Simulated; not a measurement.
Al: several calculations on one system

Part 1: Relaxation

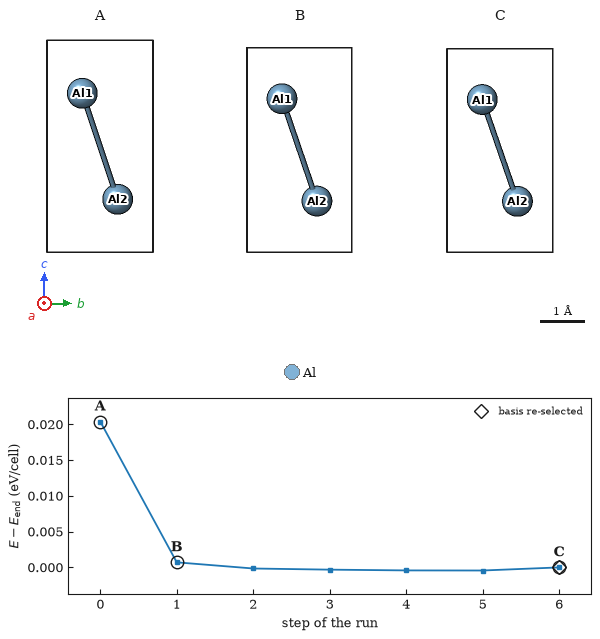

Frames of a relaxation of solid Al (set up in P6_3/mmc), marked on the history of the run. A ball-and-stick model of the cell of the calculation, seen along the a axis.

Method: DFT PBE+D3(BJ), scalar-relativistic, plane waves, PAW.

Input file:
```yaml
crystal:
  lattice:
    - [2.8124553515, 0.0, 0.0]
    - [-1.4062276757, 2.4356577814, 0.0]
    - [0.0, 0.0, 4.86685]
  atoms:
    - { symbol: Al, position: [0.66666667, 0.33333333, 0.75] }
    - { symbol: Al, position: [0.33333333, 0.66666667, 0.25] }
basis:
  ecutwfc: 420
kpoints:
  mp_grid: { grid: [18, 18, 10] }
hamiltonian:
  xc: pbe
  dispersion: d3bj
scf:
  occupations: { method: gaussian, width: 0.1 }
output:
  forces: true
  stress: true
  eigenvalues: true
  write_density: true
  write_potential: true
  elf: true
  volumetric_format: npy
relax:
  adjacent_minimum: "off"
  f_tol: 0.005
  max_steps: 80
  cell: { stress_tol: 0.05 }
```

Launched with:
```bash
dft run input.yaml --threads 1 --pin off --max-ram 2560MiB --backend cpu --events-out ev --progress --plain --runs-dir out
```

**Describe the path.**

The atoms keep their places relative to the cell (all moves are under 0.005 Å). Cell: a = b 2.812 → 2.804 Å (−0.3 %), c 4.867 → 4.676 Å (−3.9 %). Volume −4.5 %. Near-neighbour distances that change, for instance: Al1–Al2 2.925 → 2.844 Å, Al1–Al1 2.812 → 2.804 Å. The space group stays P6_3/mmc (No. 194). The energy falls by 20.4 meV per cell of the calculation in 5 accepted moves (6 points after the start). All forces vanish by symmetry, so only the cell relaxes. Pressure: −3.21 GPa at the start and −0.03 GPa at the end. At 1 point the geometry stayed and the basis and grid were re-selected for the new cell (energy shift of 0.4 meV per cell of the calculation at most each time). From step 0 to 1: volume −5.4 %, energy −19.7 meV per cell of the calculation. From step 1 to 6: volume +1.0 %, energy −0.7 meV per cell of the calculation.

```csv
step,"E − E(0), meV/atom","pressure, GPa","volume, Å³/atom",note
0,0.00,-3.21,16.669,
1,-9.84,0.87,15.764,
2,-10.27,0.01,15.921,
3,-10.35,-0.03,15.926,
4,-10.40,0.02,15.915,
5,-10.41,0.00,15.919,
6,-10.20,-0.03,15.919,"same geometry, new basis"
```

Part 2: A change

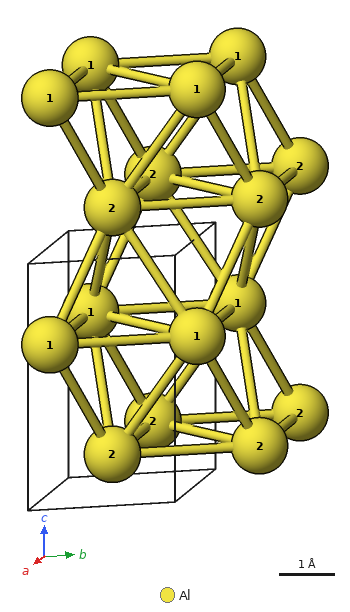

This is solid Al (set up in P6_3/mmc). Style: ball-and-stick. Shown: the cell of the calculation, repeated 2 × 2 × 2 with one cell outlined, slightly off an axis.

Computed with an electronic-structure code, DFT PBE+D3(BJ), scalar-relativistic, plane waves, PAW. (plane-wave cutoff 420 eV; k-point mesh 18 × 18 × 10; occupations gaussian; smearing width 0.1 eV; no spin polarisation)

Now this is done to it. Every aluminium atom is replaced by silicon, which gives Si. Cell and atoms are relaxed again (to zero pressure within 0.1 GPa, forces under 0.01 eV/Å).

Input file:
```yaml
crystal:
  lattice:
    - [2.6491073082, 0.0, 0.0]
    - [-1.3245536541, 2.2941942262, 0.0]
    - [0.0, 0.0, 4.4183520424]
  atoms:
    - { symbol: Si, position: [0.6666666667, 0.3333333333, 0.75] }
    - { symbol: Si, position: [0.3333333333, 0.6666666667, 0.25] }
basis:
  ecutwfc: 420
kpoints:
  mp_grid: { grid: [18, 18, 10] }
hamiltonian:
  xc: pbe
  dispersion: d3bj
scf:
  occupations: { method: gaussian, width: 0.1 }
output:
  forces: true
  stress: true
  eigenvalues: true
relax:
  adjacent_minimum: "off"
  f_tol: 0.01
  max_steps: 60
  cell: { stress_tol: 0.1 }
```

Run as
```bash
dft run input.yaml --threads 1 --pin off --max-ram 2560MiB --backend cpu --events-out ev --progress --plain --runs-dir out
```

Question: What does the calculation give for the changed structure?

Answer: The volume per atom goes from 15.92 to 13.58 Å³. The drawn cell changes as follows: a = b 2.804 → 2.638 Å (−5.9 %), c 4.676 → 4.506 Å (−3.6 %); the volume changes by −14.7 %. The space group stays P6_3/mmc (No. 194).

Drawn alike, the variant:

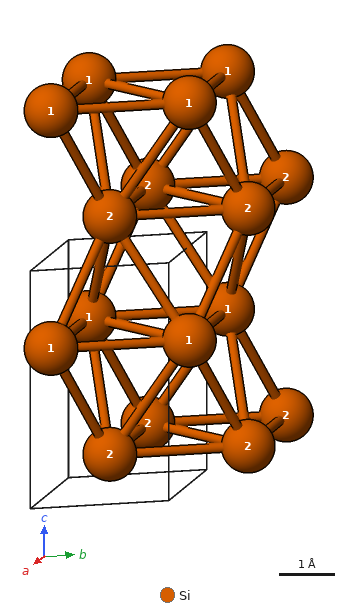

Part 3: Dynamics

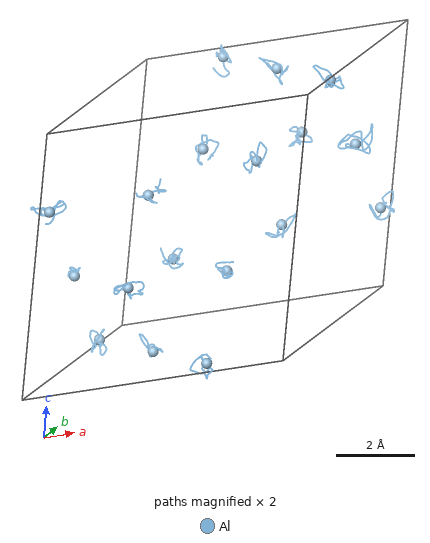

Molecular dynamics of an 18-atom cell of Al (set up in P6_3/mmc), 450 fs long. Lines trace each atom's path, in the colour of its element; spheres stand at the starting positions. The excursions are magnified 2 times. Seen slightly off an axis in the simulation cell.

Method: DFT PBEsol, scalar-relativistic, plane waves, PAW. Settings: plane-wave cutoff 420 eV; k-point mesh 3 × 3 × 3; Fermi-Dirac smearing 0.05 eV; Langevin thermostat (NVT); set temperature 300 K; time step 3 fs; friction 0.02 per fs.

> Describe the motion.

Root-mean-square distances from the starting positions over the second half, with the common drift of all atoms taken out: Al 0.16 Å. That is small against the typical shortest distance between atoms in the first frame, about 2.8 Å: the atoms vibrate about their sites and the arrangement holds. The mean temperature in the second half is 331 K (standard deviation 39 K). The potential energy in the second half lies on average 36.7 meV per atom above the first frame. The mean pressure there is 0.4 GPa.

Cost: 7.4 min on 4 threads of Arm Neoverse V1, with other jobs on the host, peak memory 0.83 GiB.
